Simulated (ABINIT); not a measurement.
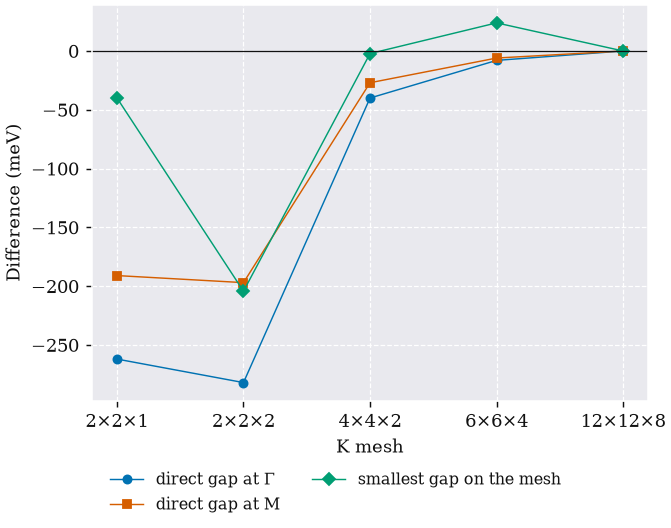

Gaps of CdI2-type HfS2, space group P-3m1 (No. 164), 3 atoms in the cell (a = 3.640 Å, c = 6.056 Å (hexagonal axes)) as the k mesh is raised, all else fixed. The plot shows differences from the last run. Method: PBE, PseudoDojo NC SR PBE v0.4.1 standard, no spin polarisation, no spin-orbit coupling, 789 eV cutoff, Gaussian smearing of 0.1 eV (ABINIT).

### How well are these gaps converged with the k mesh?

The direct gap at Γ starts −262 meV from the last run and still moves by 8 meV in the last step, from 6×6×4 to 12×12×8. The direct gap at M starts −191 meV from the last run and still moves by 6 meV in the last step, from 6×6×4 to 12×12×8. The smallest gap on the mesh also hangs on how near the points fall to the band edges: over the last three meshes it lies between 1.213 and 1.239 eV, so it isn't settled to 10 meV.

```
 k mesh  direct gap at Γ (eV)  direct gap at M (eV)  smallest gap on the mesh (eV)
  2×2×1                 1.827                 2.391                          1.175
  2×2×2                 1.807                 2.385                          1.011
  4×4×2                 2.049                 2.555                          1.213
  6×6×4                 2.081                 2.576                          1.239
12×12×8                 2.089                 2.582                          1.215
```

Spin-orbit coupling is left out, which matters for Hf. LDA, GGA and most meta-GGA functionals understate gaps. The cell is a database's computed one.

Time and hardware: 5 timed runs behind this (PBE single point; inputs of 3 atoms) needed 4.6 s to 4.8 min of wall time each (median 16 s), on one thread of Arm Neoverse V1. Launch command: `abinit run.abi > log 2>&1`. The hosts were shared with other jobs.
